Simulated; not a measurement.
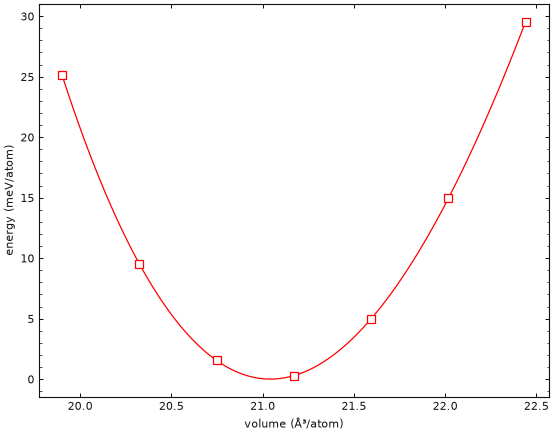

The picture above shows the energy against volume for TePd, space group P6_3/mmc (No. 194).

Cell as given: a = 4.152 Å, b = 4.152 Å, c = 5.672 Å, α = 90.00°, β = 90.00°, γ = 120.00°; 4 atoms.

Method: plane-wave DFT, no spin polarisation; energies at scaled volumes of the given cell, shape and fractions fixed, counted from the fit's minimum, third-order Birch-Murnaghan fit. Level: PBEsol.

k mesh 7×7×5; occupations Fermi–Dirac; smearing width 0.05 eV; potentials built-in PAW; wave cutoff 420 eV; density cutoff 1680 eV.

This calculation gives: equilibrium volume 21.04 Å³/atom and bulk modulus 116 GPa.

Now the level changes from PBEsol to r2SCAN. The second calculation uses wave cutoff 500.0 eV. Predict the effect.

The equilibrium volume rises from 21.04 to 21.75 Å³/atom (+3.4 %) and the bulk modulus falls from 116 to 105 GPa (−9.5 %).

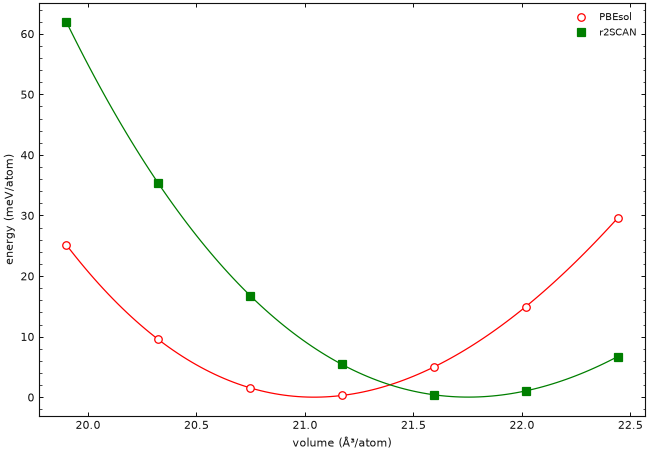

The two results together.

For both, limits of the calculation: the atomic fractions, and in a volume scan the shape, are frozen while scaling, which makes layered, chain and framework solids too stiff.

V0 and the bulk modulus come from third-order Birch–Murnaghan fits.

Wall-clock times with 4 atoms in the input: PBEsol single point (7 runs), 3.6 to 5.4 s each; r2SCAN single point (6 runs), 7.7 to 11 s each; PBEsol equation of state, 30 s; r2SCAN equation of state, 63 s. They ran on one thread of Intel Xeon at 2.3 GHz. Each time covers all that its run computed. The hosts were shared, so the times are rough. The program was a development build.
